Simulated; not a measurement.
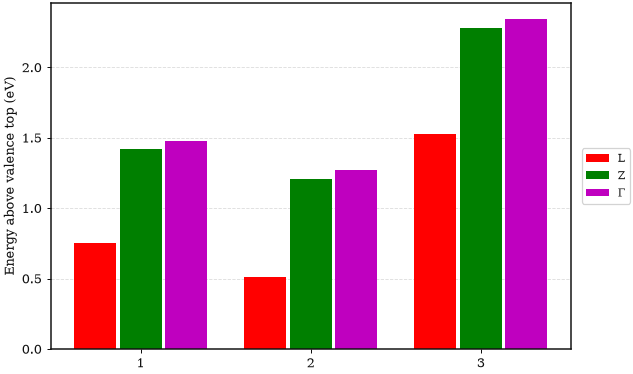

Lowest conduction level at each named k point, counted from the valence-band top at Z, by several methods on one cell of TaCuN2, space group R-3m (No. 166), 4 atoms in the primitive cell, relaxed with r2SCAN; a = 3.139 Å, c = 17.386 Å (hexagonal axes). All runs are without spin-orbit coupling and carry no moments. The names follow the standardised cell of this lattice; in reduced coordinates of the cell that was run, L is (0.5, 0, 0) and Z is (0.5, 0.5, 0.5). The cell is at 4 GPa in PBE.

Q: Which column is which method? They are HSE06, r2SCAN and PBE.

A: 1 is r2SCAN; 2 is PBE; 3 is HSE06.

| method | program | L (eV) | Z (eV) | Γ (eV) |
| --- | --- | --- | --- | --- |
| PBE | unnamed code | 0.51 | 1.21 | 1.27 |
| r2SCAN | unnamed code | 0.75 | 1.42 | 1.48 |
| HSE06 | unnamed code | 1.53 | 2.28 | 2.34 |

Q: Does HSE06 shift these levels rigidly from PBE?

A: The shifts are +1.02 eV at L, +1.07 eV at Z and +1.07 eV at Γ, and at points that aren't plotted +1.07 eV (F): over the named points that both runs hold, a spread of 0.05 eV on a mean of 1.06 eV, so one shift describes them well.

Settings. PBE: built-in PAW set, 10×10×10 k mesh, 420 eV cutoff, Fermi-Dirac smearing of 0.02 eV. r2SCAN: built-in PAW set, 10×10×10 k mesh, 500 eV cutoff, fixed occupations. HSE06: built-in PAW set, 6×6×6 k mesh, 420 eV cutoff, fixed occupations.

Spin-orbit coupling is left out, which matters for Ta. LDA, GGA and most meta-GGA functionals understate gaps. r2SCAN and HSE06: the PAW data sets were made with another functional. HSE06: the k mesh is thin for exact exchange. The names follow the standardised cell of this lattice; in reduced coordinates of the cell that was run, F is (0.5, 0, 0.5).

Wall-clock times with 4 atoms in the input: PBE single point, 2.2 s; r2SCAN single point, 5.6 s; HSE06 single point, 91 s. They ran on 4 threads of Intel Xeon Platinum 8488C (Sapphire Rapids). Launch command: `dft run input.yaml --threads 4 --pin off --max-ram 4608MiB --backend cpu --events-out ev --progress --plain --runs-dir out`. This isn't a like-for-like benchmark. The hosts were shared, so the times are rough. The program was a development build.
